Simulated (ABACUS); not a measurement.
# Dy: 7 runs along one coordinate

System: Dy (P6₃/mmc, 2 atoms in the cell).
Method: Kohn-Sham DFT of a periodic cell, PBE, PseudoDojo NC SR 0.4.1 PBE standard, lanthanides 3+ (f in core), spin-polarised (ABACUS 3.10.1).

The 7 runs differ only in the geometry, by an even scaling of the cell at fixed fractional positions. The structure derives from an entry of the Crystallography Open Database.

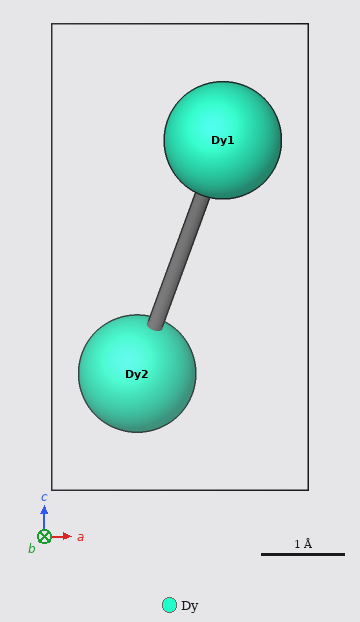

Figure 1. The structure of run 4 (ball-and-stick view of the cell of the calculation, along the b axis; atoms are numbered from 1 in the order of the input).

## Input of run 4
```
INPUT_PARAMETERS
suffix              Dy
calculation         scf
basis_type          pw
pseudo_dir          ./
symmetry            1
dft_functional      pbe
ecutwfc             47
pseudo_rcut         10
nspin               2
nbands              15
ks_solver           dav
smearing_method     fd
smearing_sigma      0.00367493
scf_thr             1e-08
scf_nmax            100
mixing_type         broyden
mixing_beta         0.4
cal_force           1
cal_stress          1
kpar                4
```

## File STRU of run 4
```
ATOMIC_SPECIES
Dy 162.5000 Dy.upf

LATTICE_CONSTANT
1.8897261246

LATTICE_VECTORS
3.5903000000 0.0000000000 0.0000000000
-1.7951500000 3.1092910072 0.0000000000
0.0000000000 0.0000000000 5.6475000000

ATOMIC_POSITIONS
Direct

Dy
0.0
2
0.6666666667 0.3333333333 0.7500000000 1 1 1 mag 0
0.3333333333 0.6666666667 0.2500000000 1 1 1 mag 0
```

## File KPT of run 4
```
K_POINTS
0
Gamma
9 9 5 0 0 0
```

Command:
```bash
OMP_NUM_THREADS=1 mpirun -np 4 abacus > log
```

Run 3 differs from it as follows:
```diff
-3.5903000000 0.0000000000 0.0000000000
--1.7951500000 3.1092910072 0.0000000000
-0.0000000000 0.0000000000 5.6475000000
+3.5662033008 0.0000000000 0.0000000000
+-1.7831016504 3.0884226535 0.0000000000
+0.0000000000 0.0000000000 5.6095961734
```

## Results, with one run withheld

| run | volume per atom (Å³) | free energy per atom, from the lowest run given (meV) | pressure (GPa) |
| --- | --- | --- | --- |
| 1 | 29.631 | 14.15 | 2.56 |
| 2 | 30.261 | 5.77 | 1.56 |
| 3 | 30.892 | ? | ? |
| 4 | 31.522 | 0.00 | −0.19 |
| 5 | 32.153 | 2.01 | −0.96 |
| 6 | 32.783 | 6.93 | −1.68 |
| 7 | 33.414 | 14.58 | −2.35 |

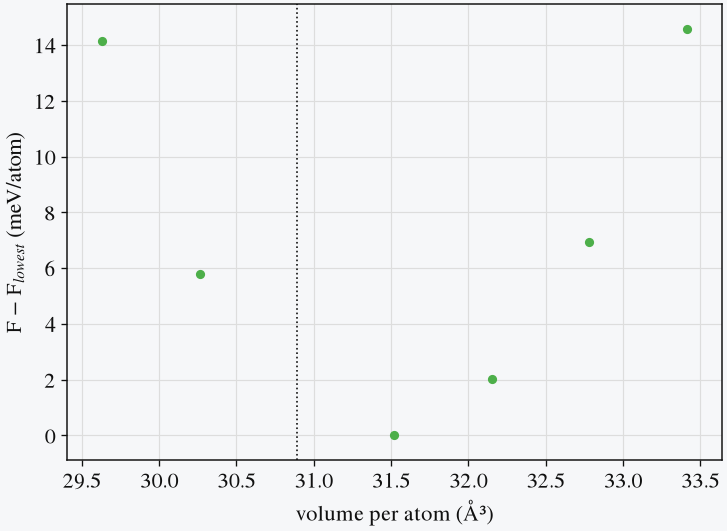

Figure 2. Free energy per atom of the runs given; the dotted line marks run 3.

Estimate the energy of run 3 from the others.

A cubic polynomial in V^(−2/3) (the Birch–Murnaghan form), fitted to the 6 runs given, misses them by at most 0.01 meV per atom. With x = V^(−2/3) − 0.10009 Å⁻², it reads F = 0.048441 − 570.28 x + 8.951e+05 x² − 3.719e+06 x³ (meV per atom). At run 3 it gives 1.15 meV per atom, and the run itself gives 1.17. The slope of the fit gives a pressure −dF/dV of 0.72 GPa there, and the run prints 0.65 GPa. The two needn't agree exactly: the fit is approximate, and the printed stress carries an error of its own. The fit has its minimum at 31.430 Å³ per atom, where V d²F/dV² gives 40.7 GPa. Cell shape and fractional positions are held, so this is the stiffness under even scaling; the relaxed bulk modulus wasn't computed.

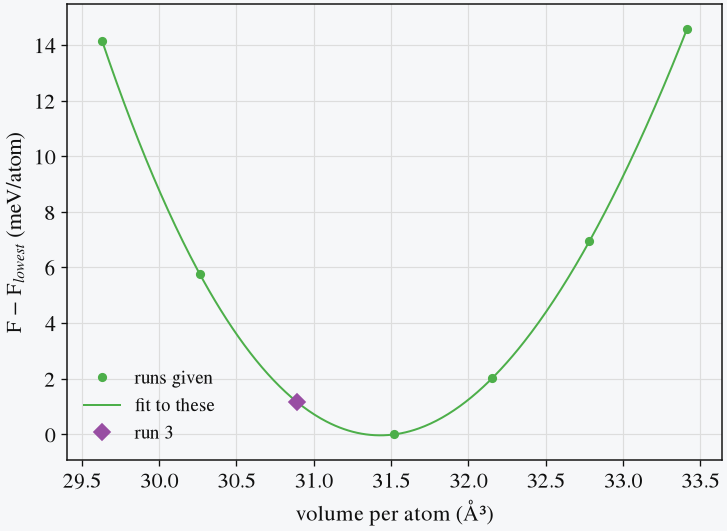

Figure 3. The fit and the withheld run.

## Some lines of the output (run 3)
```
[...]
 E_Fermi        0.7802178861         10.6154089321
 E_Fermi        0.7775901214         10.5796563597
 E_Fermi        0.7762339851         10.5612051782
 E_Fermi        0.7738085236         10.5282050821
 E_Fermi        0.7736765121         10.5264089733
 E_Fermi        0.7736827117         10.5264933226
 E_Fermi        0.7736721204         10.5263492207
 E_Fermi        0.7736766325         10.5264106114
 E_KS(sigma->0) -173.6318815551      -2362.3829436105
 E_Fermi        0.7736852745         10.5265281916
 final etot is -2362.3969787 eV
 EFERMI = 10.526528192 eV
 TOTAL-PRESSURE: 6.469223 KBAR
 !FINAL_ETOT_IS -2362.3969787204528075 eV
```

Notes: Points of doubt noted for this run: f electrons in core.

Run times: 7 timed runs behind this (PBE equation of state; inputs of 2 atoms) needed 6 to 8.5 s of wall time each (median 6.7 s), on 4 MPI ranks of AMD EPYC 9R45 (Zen 5). The hosts were shared, so the times are rough.
